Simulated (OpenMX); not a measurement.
## Energy of KBr along an even scaling of the cell

System: KBr (2 atoms in the cell).
Method: Kohn-Sham DFT of a periodic cell, PBE, OpenMX 2013 PBE set, no spin polarisation (OpenMX 3.8.5).

The 7 runs differ only in the geometry, by an even scaling of the cell at fixed fractional positions. The structure derives from an entry of the Crystallography Open Database.

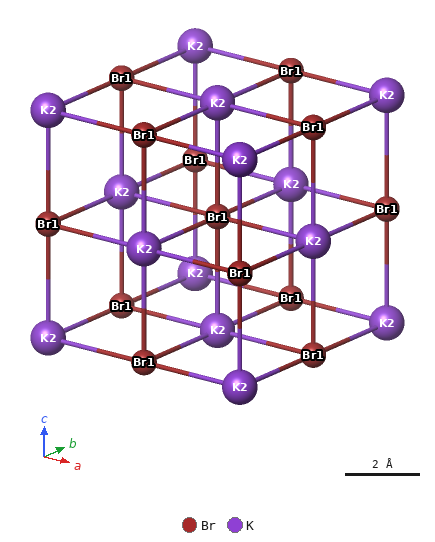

Figure 1. The structure of run 4 (ball-and-stick view of the cell 4 times as large as that of the calculation, set on its symmetry axes, seen at an oblique angle; atoms are numbered from 1 in the order of the input).

**Input of run 4**
```
System.CurrrentDirectory             ./
System.Name                          KBr
DATA.PATH                            ./DFT_DATA13
level.of.stdout                      1
level.of.fileout                     0
Species.Number                       2
<Definition.of.Atomic.Species
  Br  Br7.0-s3p2d2           Br_PBE13
  K   K10.0-s3p2d1           K_PBE13
Definition.of.Atomic.Species>

Atoms.Number                         2
Atoms.SpeciesAndCoordinates.Unit     FRAC
<Atoms.SpeciesAndCoordinates
    1  Br    0.5000000000    0.5000000000    0.5000000000   3.500  3.500
    2  K     0.0000000000    0.0000000000    0.0000000000   4.500  4.500
Atoms.SpeciesAndCoordinates>

Atoms.UnitVectors.Unit               Ang
<Atoms.UnitVectors
     0.0000000000    3.3000000000    3.3000000000
     3.3000000000    0.0000000000    3.3000000000
     3.3000000000    3.3000000000    0.0000000000
Atoms.UnitVectors>

scf.XcType                           GGA-PBE
scf.SpinPolarization                 off
scf.ElectronicTemperature            580.226
scf.energycutoff                     260.0
scf.maxIter                          100
scf.EigenvalueSolver                 band
scf.Kgrid                            7 7 7
scf.Mixing.Type                      rmm-diisk
scf.Init.Mixing.Weight               0.05
scf.Min.Mixing.Weight                0.001
scf.Max.Mixing.Weight                0.3
scf.Mixing.History                   25
scf.Mixing.StartPulay                8
scf.criterion                        1.0e-8
scf.stress.tensor                    on
MD.Type                              nomd
```

Command:
```bash
openmx KBr.dat -nt 1 > KBr.std
```

Run 5 has the same physical settings and fractional positions; its lattice vectors (Å) are:
```
   0.000000    3.321855    3.321855
   3.321855    0.000000    3.321855
   3.321855    3.321855    0.000000
```

**Results, with one run withheld**

| run | volume per atom (Å³) | free energy per atom, from the lowest run given (meV) | gap on the mesh (eV) |
| --- | --- | --- | --- |
| 1 | 33.781 | 22.54 | 4.61 |
| 2 | 34.500 | 14.48 | 4.54 |
| 3 | 35.218 | 8.44 | 4.48 |
| 4 | 35.937 | 4.28 | 4.42 |
| 5 | 36.656 | ? | ? |
| 6 | 37.374 | 0.00 | 4.31 |
| 7 | 38.093 | 0.05 | 4.26 |

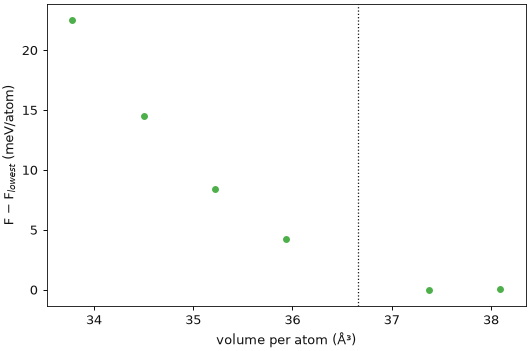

Figure 2. Free energy per atom of the runs given; the dotted line marks run 5.

Estimate the energy of run 5 from the others.

A cubic polynomial in V^(−2/3) (the Birch–Murnaghan form), fitted to the 6 runs given, misses them by at most 0.11 meV per atom. With x = V^(−2/3) − 0.09212 Å⁻², it reads F = 5.0486 + 3138.5 x + 4.835e+05 x² + 1.6466e+06 x³ (meV per atom). At run 5 it gives 1.43 meV per atom, and the run itself gives 1.41. The fit has its minimum at 37.778 Å³ per atom, where V d²F/dV² gives 13.9 GPa: the bulk modulus at this level, since symmetry fixes the shape and the positions. The gap on the mesh goes, without turning, from 4.61 eV in run 1 to 4.26 eV in run 7; run 5 has 4.37 eV. These are gaps of this functional on this mesh, which can miss the band edges; they aren't the measured gap.

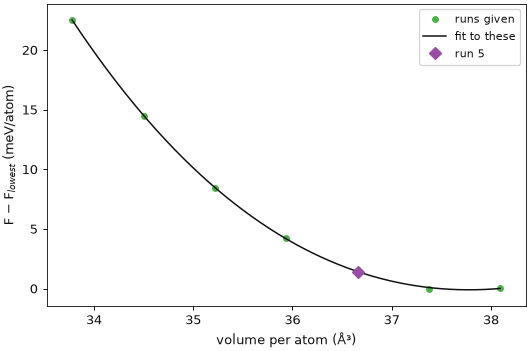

Figure 3. The fit and the withheld run.

**Some lines of the output (run 5)**
```
[...]
  Cell_Volume =    494.730282461387 (Bohr^3)
        Total energy (Hartree) at MD = 1
   kloop=0
   kloop=1
   kloop=171
```

Notes: With a small basis of atomic orbitals these values can differ much from converged plane-wave results.

Time and hardware: 7 timed runs behind this (PBE single point; inputs of 2 atoms) took 42 to 54 s of wall time each (median 49 s), on one thread of Arm Neoverse V1. The hosts were shared with other jobs, which can slow a run.
